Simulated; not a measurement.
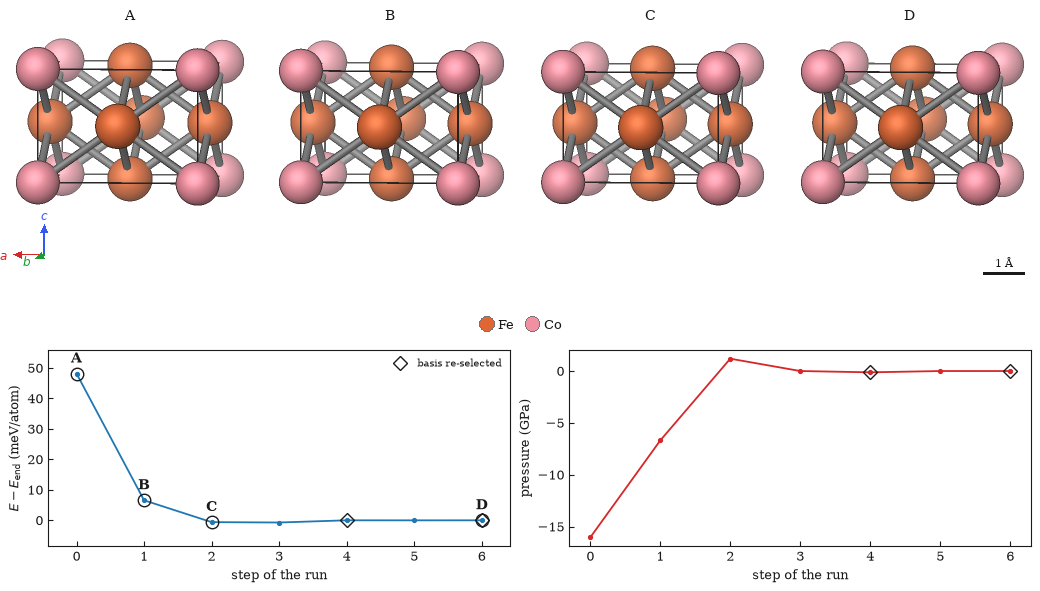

Frames of a relaxation of solid Fe3Co (set up in P4/mmm), marked on the history of the run. Style: ball-and-stick. Shown: the cell of the calculation, from a free direction.

Case: relaxed functional: LDA.

These are results of DFT LDA, scalar-relativistic, plane waves, PAW, not measurements.

Input file:
```yaml
crystal:
  lattice:
    - [4.023579445, 0.0, 0.0]
    - [0.0, 4.023579445, 0.0]
    - [0.0, 0.0, 2.82770517]
  atoms:
    - { symbol: Fe, position: [0.5, 0.5, 0.0], spin: 2.6 }
    - { symbol: Fe, position: [0.5, 0.0, 0.5], spin: 2.87 }
    - { symbol: Fe, position: [0.0, 0.5, 0.5], spin: 2.87 }
    - { symbol: Co, position: [0.0, 0.0, 0.0], spin: 1.99 }
basis:
  ecutwfc: 420
kpoints:
  mp_grid: { grid: [10, 10, 14] }
hamiltonian:
  xc: lda
scf:
  occupations: { method: gaussian, width: 0.1 }
output:
  forces: true
  stress: true
  eigenvalues: true
  populations: true
magnetization:
  spin_polarized: true
relax:
  adjacent_minimum: "off"
  f_tol: 0.01
  max_steps: 60
  cell: { stress_tol: 0.05 }
```

Run as
```bash
dft run input.yaml --threads 1 --pin off --max-ram 2560MiB --backend cpu --events-out ev --progress --plain --runs-dir out
```

> Describe the path.

After 4 accepted moves (6 points after the start) the energy has fallen by 48.2 meV per atom. All forces vanish by symmetry, so only the cell relaxes. The pressure goes from −16.03 to 0.00 GPa. The SCF was repeated twice at an unchanged geometry on a basis and grid sized afresh for the cell, which shifted the energy by 0.7 meV per atom at most. The atoms keep their places relative to the cell (all moves are under 0.005 Å). The drawn cell changes as follows: a = b 4.024 → 3.914 Å (−2.7 %), c 2.828 → 2.757 Å (−2.5 %); the volume changes by −7.8 %. Some distances before and after: Fe2–Co4 2.459 → 2.394 Å, Fe1–Fe2 2.459 → 2.394 Å. The space group stays P4/mmm (No. 123). Energy changes below include the shifts from bases selected anew. From step 0 to 1: volume −4.9 %, energy −41.6 meV per atom. From step 1 to 2: volume −3.4 %, energy −7.2 meV per atom. From step 2 to 6: volume +0.4 %, energy +0.6 meV per atom.

```json
{"step": "0", "E − E(0), meV/atom": "0.00", "pressure, GPa": "-16.03", "volume, Å³/atom": "11.445", "note": ""}
{"step": "1", "E − E(0), meV/atom": "-41.61", "pressure, GPa": "-6.69", "volume, Å³/atom": "10.880", "note": ""}
{"step": "2", "E − E(0), meV/atom": "-48.77", "pressure, GPa": "1.19", "volume, Å³/atom": "10.510", "note": ""}
{"step": "3", "E − E(0), meV/atom": "-48.89", "pressure, GPa": "0.00", "volume, Å³/atom": "10.561", "note": ""}
{"step": "4", "E − E(0), meV/atom": "-48.17", "pressure, GPa": "-0.12", "volume, Å³/atom": "10.561", "note": "same geometry, new basis"}
{"step": "5", "E − E(0), meV/atom": "-48.18", "pressure, GPa": "0.00", "volume, Å³/atom": "10.556", "note": ""}
{"step": "6", "E − E(0), meV/atom": "-48.18", "pressure, GPa": "0.00", "volume, Å³/atom": "10.556", "note": "same geometry, new basis"}
```

Time and hardware: the LDA cell relaxation behind this (4 atoms in its input) needed 3.4 min (wall time) on one thread of Intel Xeon 6975P-C (Granite Rapids), with a peak memory of 0.84 GiB. The host was shared, and the program was a development build.
